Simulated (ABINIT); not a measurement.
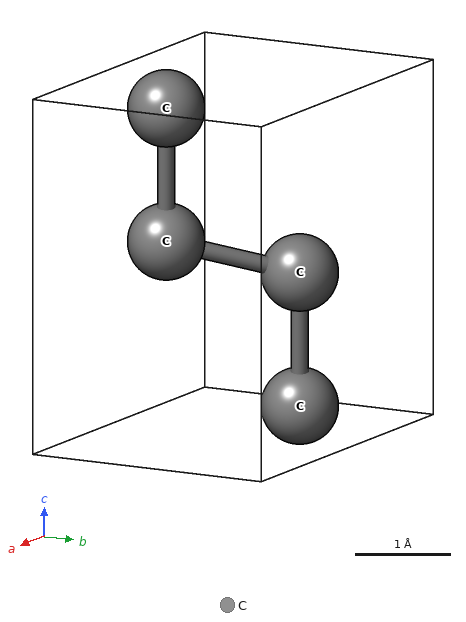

Fig. 1: The input geometry (ball-and-stick view of the cell of the calculation, seen at an oblique angle). An atom can appear more than once, as a periodic image. Near neighbours in the periodic cell (some may lie outside the picture): C has 4 C at 1.54 Å.

# C: G0W0 calculation (part 1 of 4)

The run: G0W0 calculation of C (P6₃/mmc, 4 atoms in the cell). Method and program: Kohn-Sham DFT of a periodic cell, LDA, PseudoDojo NC SR LDA v0.4.1 standard, G0W0, no spin polarisation (ABINIT 10.8.3).

The structure derives from an entry of the Crystallography Open Database.

Input file
```
# Datasets
ndtset 4

# Pseudopotentials
pp_dirpath "./"
pseudos "C.upf"

# Structure
acell 3*1.0
rprim
     4.7660782589     0.0000000000     0.0000000000
    -2.3830391295     4.1275448487     0.0000000000
     0.0000000000     0.0000000000     7.7830260169
ntypat 1
znucl 6
natom 4
typat 1 1 1 1
xred
            2/3            1/3   0.9375000000
            1/3            2/3   0.4375000000
            2/3            1/3   0.5625000000
            1/3            2/3   0.0625000000

# Plane-wave basis
ecut 31.0

# k points
kptopt 1
ngkpt 7 7 4
nshiftk 1
shiftk 0.0 0.0 0.0
istwfk *1

# Exchange and correlation
ixc 7

# Bands and occupations
occopt 1

# SCF cycle
nstep 80
diemac 6.0

# Output
iomode 3
prteig 0
prtebands 0

# Dataset 1: ground state
nband1 8
tolvrs1 1.0e-12
prtden1 1
prtwf1 0

# Dataset 2: empty bands at fixed density
iscf2 -2
getden2 1
nband2 93
nbdbuf2 8
tolwfr2 1.0e-12
nstep2 120
prtden2 0

# Dataset 3: screening
optdriver3 3
getwfk3 2
nband3 85
ecuteps3 5.0
ecutwfn3 19.0
inclvkb3 2
ppmodel3 1
gwcomp3 1
gwencomp3 2.0

# Dataset 4: self-energy
optdriver4 4
getwfk4 2
nband4 85
ecuteps4 5.0
ecutsigx4 31.0
ecutwfn4 31.0
symsigma4 1
getscr4 3
ppmodel4 1
gw_qprange4 1
gwcomp4 1
gwencomp4 2.0
```

Launched with:
```bash
mpirun --bind-to none -np 4 abinit run.abi > log 2>&1
```

What the program printed
```
.Version 10.8.3 of ABINIT
 DATASET    1 : space group P6_3/m m c (#194); Bravais hP (primitive hexag.)
================================================================================
 Values of the parameters that define the memory need for DATASET  1.
     intxc =       0    ionmov =       0      iscf =       7    lmnmax =       4
     lnmax =       4     mgfft =      40  mpssoang =       2    mqgrid =    3001
     natom =       4  nloc_mem =       1    nspden =       1   nspinor =       1
    nsppol =       1      nsym =      24    n1xccc =    2501    ntypat =       1
    occopt =       1   xclevel =       1
       mpw =        1288          nfft =       23040          nkpt =          24
================================================================================
================================================================================

 DATASET    2 : space group P6_3/m m c (#194); Bravais hP (primitive hexag.)
================================================================================
 Values of the parameters that define the memory need for DATASET  2.
     intxc =       0    ionmov =       0      iscf =      -2    lmnmax =       4
     lnmax =       4     mgfft =      40  mpssoang =       2    mqgrid =    3001
     natom =       4  nloc_mem =       1    nspden =       1   nspinor =       1
    nsppol =       1      nsym =      24    n1xccc =    2501    ntypat =       1
    occopt =       1   xclevel =       1
       mpw =        1288          nfft =       23040          nkpt =          24
================================================================================
================================================================================

 DATASET    3 : space group P6_3/m m c (#194); Bravais hP (primitive hexag.)
================================================================================
 Values of the parameters that define the memory need for DATASET  3.
     intxc =       0    ionmov =       0      iscf =       7    lmnmax =       4
     lnmax =       4     mgfft =      32  mpssoang =       2    mqgrid =    3001
     natom =       4  nloc_mem =       1    nspden =       1   nspinor =       1
    nsppol =       1      nsym =      24    n1xccc =    2501    ntypat =       1
    occopt =       1   xclevel =       1
       mpw =         615          nfft =       12800          nkpt =          24
================================================================================
================================================================================

 DATASET    4 : space group P6_3/m m c (#194); Bravais hP (primitive hexag.)
================================================================================
 Values of the parameters that define the memory need for DATASET  4.
     intxc =       0    ionmov =       0      iscf =       7    lmnmax =       4
     lnmax =       4     mgfft =      40  mpssoang =       2    mqgrid =    3001
     natom =       4  nloc_mem =       1    nspden =       1   nspinor =       1
    nsppol =       1      nsym =      24    n1xccc =    2501    ntypat =       1
    occopt =       1   xclevel =       1
       mpw =        1288          nfft =       23040          nkpt =          24
================================================================================
================================================================================

--------------------------------------------------------------------------------
------------- Echo of variables that govern the present computation ------------
--------------------------------------------------------------------------------
 -outvars: echo values of preprocessed input variables --------
            acell      1.0000000000E+00  1.0000000000E+00  1.0000000000E+00 Bohr
              amu      1.20110000E+01
           diemac      6.00000000E+00
             ecut1     3.10000000E+01 Hartree
             ecut2     3.10000000E+01 Hartree
             ecut3     1.90000000E+01 Hartree
             ecut4     3.10000000E+01 Hartree
          ecuteps1     0.00000000E+00 Hartree
          ecuteps2     0.00000000E+00 Hartree
          ecuteps3     5.00000000E+00 Hartree
          ecuteps4     5.00000000E+00 Hartree
         ecutsigx1     0.00000000E+00 Hartree
         ecutsigx2     0.00000000E+00 Hartree
         ecutsigx3     0.00000000E+00 Hartree
         ecutsigx4     3.10000000E+01 Hartree
          ecutwfn1     0.00000000E+00 Hartree
          ecutwfn2     0.00000000E+00 Hartree
          ecutwfn3     1.90000000E+01 Hartree
          ecutwfn4     3.10000000E+01 Hartree
           getden1          0
           getden2          1
           getden3          0
           getden4          0
           getscr1          0
           getscr2          0
           getscr3          0
           getscr4          3
           getwfk1          0
           getwfk2          0
           getwfk3          2
           getwfk4          2
           gwcomp1          0
           gwcomp2          0
           gwcomp3          1
           gwcomp4          1
       gw_qprange1          0
       gw_qprange2          0
       gw_qprange3          0
       gw_qprange4          1
             iscf1          7
             iscf2         -2
             iscf3          7
             iscf4          7
              ixc           7
           jdtset        1    2    3    4
         kptrlatt        7    0    0      0    7    0      0    0    4
          kptrlen      3.11321041E+01
            natom           4
            nband1          8
            nband2         93
            nband3         85
            nband4         85
           nbdbuf1          0
           nbdbuf2          8
           nbdbuf3          0
           nbdbuf4          0
           ndtset           4
            ngfft1         24      24      40
            ngfft2         24      24      40
            ngfft3         20      20      32
            ngfft4         24      24      40
             nkpt          24
           npweps1          0
           npweps2          0
           npweps3         97
           npweps4         97
          npwsigx1          0
          npwsigx2          0
          npwsigx3          0
          npwsigx4       1237
            nstep1         80
            nstep2        120
            nstep3         80
            nstep4         80
             nsym          24
           ntypat           1
        optdriver1          0
        optdriver2          0
        optdriver3          3
        optdriver4          4
           prtden1          1
           prtden2          0
           prtden3          1
           prtden4          1
        prtebands           0
           prteig           0
            prtwf1          0
            prtwf2          1
            prtwf3          1
            prtwf4          1
            rprim      4.7660782589E+00  0.0000000000E+00  0.0000000000E+00
                      -2.3830391295E+00  4.1275448487E+00  0.0000000000E+00
                       0.0000000000E+00  0.0000000000E+00  7.7830260169E+00
          spgroup         194
           tolvrs1     1.00000000E-12
           tolvrs2     0.00000000E+00
           tolvrs3     0.00000000E+00
           tolvrs4     0.00000000E+00
           tolwfr1     0.00000000E+00
           tolwfr2     1.00000000E-12
           tolwfr3     0.00000000E+00
           tolwfr4     0.00000000E+00
            typat      1  1  1  1
           xangst      1.2610499991E+00  7.2806755648E-01  3.8611874974E+00
                      -1.7639288479E-11  1.4561351130E+00  1.8018874988E+00
                       1.2610499991E+00  7.2806755648E-01  2.3167124984E+00
                      -1.7639288479E-11  1.4561351130E+00  2.5741249983E-01
            xcart      2.3830391294E+00  1.3758482829E+00  7.2965868908E+00
                      -3.3333424282E-11  2.7516965658E+00  3.4050738824E+00
                       2.3830391294E+00  1.3758482829E+00  4.3779521345E+00
                      -3.3333424282E-11  2.7516965658E+00  4.8643912606E-01
             xred      6.6666666667E-01  3.3333333333E-01  9.3750000000E-01
                       3.3333333333E-01  6.6666666667E-01  4.3750000000E-01
                       6.6666666667E-01  3.3333333333E-01  5.6250000000E-01
                       3.3333333333E-01  6.6666666667E-01  6.2500000000E-02
            znucl        6.00000

================================================================================

 chkinp: Checking input parameters for consistency, jdtset=   1.

 chkinp: Checking input parameters for consistency, jdtset=   2.

 chkinp: Checking input parameters for consistency, jdtset=   3.

 chkinp: Checking input parameters for consistency, jdtset=   4.

================================================================================
== DATASET  1 ==================================================================

--- !DatasetInfo
iteration_state: {dtset: 1, }
dimensions: {natom: 4, nkpt: 24, mband: 8, nsppol: 1, nspinor: 1, nspden: 1, mpw: 1288, }
cutoff_energies: {ecut:  31.0, pawecutdg:  -1.0, }
electrons: {nelect:   1.60000000E+01, charge:   0.00000000E+00, occopt:   1.00000000E+00, tsmear:   1.00000000E-02, }
meta: {optdriver: 0, ionmov: 0, optcell: 0, iscf: 7, paral_kgb: 0, }
...

 Exchange-correlation functional for the present dataset will be:
  LDA: Perdew-Wang 92 LSD fit to Ceperley-Alder data - ixc=7
  J.P.Perdew and Y.Wang, PRB 45, 13244 (1992)

 Real(R)+Recip(G) space primitive vectors, cartesian coordinates (Bohr,Bohr^-1):
 R(1)=  4.7660783  0.0000000  0.0000000  G(1)=  0.2098161  0.1211374  0.0000000
 R(2)= -2.3830391  4.1275448  0.0000000  G(2)=  0.0000000  0.2422748  0.0000000
 R(3)=  0.0000000  0.0000000  7.7830260  G(3)=  0.0000000  0.0000000  0.1284847
 Unit cell volume ucvol=  1.5310926E+02 bohr^3
 Angles (23,13,12)=  9.00000000E+01  9.00000000E+01  1.20000000E+02 degrees

 getcut: wavevector=  0.0000  0.0000  0.0000  ngfft=  24  24  40
         ecut(hartree)=     31.000   => boxcut(ratio)=   2.00911

--- Pseudopotential description ------------------------------------------------
- pspini: atom type   1  psp file is ./C.upf
   6.00000   4.00000  180309                  znucl, zion, pspdat
12 -1012 1 -1 1234                            pspcod,pspxc,lmax,lloc,mmax
     nproj     2     2

   2.78465922E+02                                ecore*ucvol(ha*bohr**3)
--------------------------------------------------------------------------------

================================================================================

--- !BeginCycle
iteration_state: {dtset: 1, }
solver: {iscf: 7, nstep: 80, nline: 4, wfoptalg: 0, }
tolerances: {tolvrs: 1.00E-12, }
...

     iter   Etot(hartree)      deltaE(h)  residm     vres2
 ETOT  1  -24.071541063540    -2.407E+01 1.135E-01 6.379E+01
 ETOT  2  -24.117819596416    -4.628E-02 1.464E-03 4.573E-01
 ETOT  3  -24.117995317364    -1.757E-04 4.990E-05 6.281E-03
 ETOT  4  -24.117996834227    -1.517E-06 3.981E-07 1.111E-05
 ETOT  5  -24.117996850076    -1.585E-08 1.784E-08 2.479E-08
 ETOT  6  -24.117996850552    -4.764E-10 4.934E-10 1.962E-10
 ETOT  7  -24.117996850569    -1.656E-11 5.031E-11 1.999E-12
 ETOT  8  -24.117996850569    -5.045E-13 1.351E-12 9.594E-15

 At SCF step    8       vres2   =  9.59E-15 < tolvrs=  1.00E-12 =>converged.

 Cartesian components of stress tensor (hartree/bohr^3)
  sigma(1 1)=  8.30284127E-04  sigma(3 2)=  0.00000000E+00
  sigma(2 2)=  8.30284127E-04  sigma(3 1)=  0.00000000E+00
  sigma(3 3)= -2.36672734E-05  sigma(2 1)=  1.53953761E-13

--- !ResultsGS
iteration_state: {dtset: 1, }
comment   : Summary of ground state results
lattice_vectors:
- [  4.7660783,   0.0000000,   0.0000000, ]
- [ -2.3830391,   4.1275448,   0.0000000, ]
- [  0.0000000,   0.0000000,   7.7830260, ]
lattice_lengths: [   4.76608,    4.76608,    7.78303, ]
lattice_angles: [ 90.000,  90.000, 120.000, ] # degrees, (23, 13, 12)
lattice_volume:   1.5310926E+02
convergence: {deltae: -5.045E-13, res2:  9.594E-15, residm:  1.351E-12, diffor: null, }
etotal    :  -2.41179969E+01
entropy   :   0.00000000E+00
fermie    :   3.80028940E-01
cartesian_stress_tensor: # hartree/bohr^3
- [  8.30284127E-04,   1.53953761E-13,   0.00000000E+00, ]
- [  1.53953761E-13,   8.30284127E-04,   0.00000000E+00, ]
- [  0.00000000E+00,   0.00000000E+00,  -2.36672734E-05, ]
pressure_GPa:  -1.6053E+01
xred      :
- [  6.6667E-01,   3.3333E-01,   9.3750E-01,  C]
- [  3.3333E-01,   6.6667E-01,   4.3750E-01,  C]
- [  6.6667E-01,   3.3333E-01,   5.6250E-01,  C]
- [  3.3333E-01,   6.6667E-01,   6.2500E-02,  C]
cartesian_forces: # hartree/bohr
- [  2.82480173E-29,   3.09871008E-28,  -7.11326867E-04, ]
- [  2.82480173E-29,  -3.42489008E-28,  -7.11326867E-04, ]
- [ -2.82480173E-29,  -5.05579012E-28,   7.11326867E-04, ]
- [ -2.82480173E-29,   5.38197013E-28,   7.11326867E-04, ]
force_length_stats: {min:   7.11326867E-04, max:   7.11326867E-04, mean:   7.11326867E-04, }
...

 Integrated electronic density in atomic spheres:
 ------------------------------------------------
 Atom  Sphere_radius  Integrated_density
    1        2.00000          4.64972023
    2        2.00000          4.64972023
    3        2.00000          4.64972023
    4        2.00000          4.64972023
================================================================================

 ----iterations are completed or convergence reached----

 Mean square residual over all n,k,spin=   20.168E-15; max=  13.508E-13
 reduced coordinates (array xred) for    4 atoms
       0.666666666667      0.333333333333      0.937500000000
       0.333333333333      0.666666666667      0.437500000000
       0.666666666667      0.333333333333      0.562500000000
       0.333333333333      0.666666666667      0.062500000000
 rms dE/dt=  3.1964E-03; max dE/dt=  5.5363E-03; dE/dt below (all hartree)
    1      -0.000000000000     -0.000000000000      0.005536275511
    2      -0.000000000000      0.000000000000      0.005536275511
    3       0.000000000000      0.000000000000     -0.005536275511
    4       0.000000000000     -0.000000000000     -0.005536275511

 cartesian coordinates (angstrom) at end:
    1      1.26104999913073     0.72806755647677     3.86118749738861
    2     -0.00000000001764     1.45613511295355     1.80188749878135
    3      1.26104999913073     0.72806755647677     2.31671249843317
    4     -0.00000000001764     1.45613511295355     0.25741249982591

 cartesian forces (hartree/bohr) at end:
    1      0.00000000000000     0.00000000000000    -0.00071132686687
    2      0.00000000000000    -0.00000000000000    -0.00071132686687
    3     -0.00000000000000    -0.00000000000000     0.00071132686687
    4     -0.00000000000000     0.00000000000000     0.00071132686687
 frms,max,avg= 4.1068476E-04 7.1132687E-04   0.000E+00  0.000E+00  0.000E+00 h/b

 cartesian forces (eV/Angstrom) at end:
    1      0.00000000000000     0.00000000000000    -0.03657789817057
    2      0.00000000000000    -0.00000000000000    -0.03657789817057
    3     -0.00000000000000    -0.00000000000000     0.03657789817057
    4     -0.00000000000000     0.00000000000000     0.03657789817057
 frms,max,avg= 2.1118259E-02 3.6577898E-02   0.000E+00  0.000E+00  0.000E+00 e/A
 length scales=  1.000000000000  1.000000000000  1.000000000000 bohr
              =  0.529177210544  0.529177210544  0.529177210544 angstroms
 Fermi (or HOMO) energy (hartree) =   0.38003   Average Vxc (hartree)=  -0.50387
 Eigenvalues (hartree) for nkpt=  24  k points:
 kpt#   1, nband=  8, wtk=  0.00510, kpt=  0.0000  0.0000  0.0000 (reduced coord)
  -0.41657   -0.19937   -0.12446    0.25939    0.25939    0.36347    0.38003    0.38003
 prteigrs : prtvol=0 or 1, do not print more k-points.

--- !EnergyTerms
iteration_state     : {dtset: 1, }
comment             : Components of total free energy in Hartree
kinetic             :  1.70207286597543E+01
hartree             :  1.94799227629234E+00
xc                  : -8.66459772762848E+00
Ewald energy        : -2.55367483187141E+01
psp_core            :  1.81873993452565E+00
local_psp           : -9.42485786124652E+00
non_local_psp       : -1.27925381355263E+00
total_energy        : -2.41179968505695E+01
total_energy_eV     : -6.56284127780199E+02
band_energy         :  6.59367961275759E-01
...

 Cartesian components of stress tensor (hartree/bohr^3)
  sigma(1 1)=  8.30284127E-04  sigma(3 2)=  0.00000000E+00
  sigma(2 2)=  8.30284127E-04  sigma(3 1)=  0.00000000E+00
  sigma(3 3)= -2.36672734E-05  sigma(2 1)=  1.53953761E-13
```

A run of the ABINIT calculation behind this (4 atoms in its input) needed 2.7 min (wall time) on 4 MPI ranks of Arm Neoverse V2. The host was shared, so the time is rough.
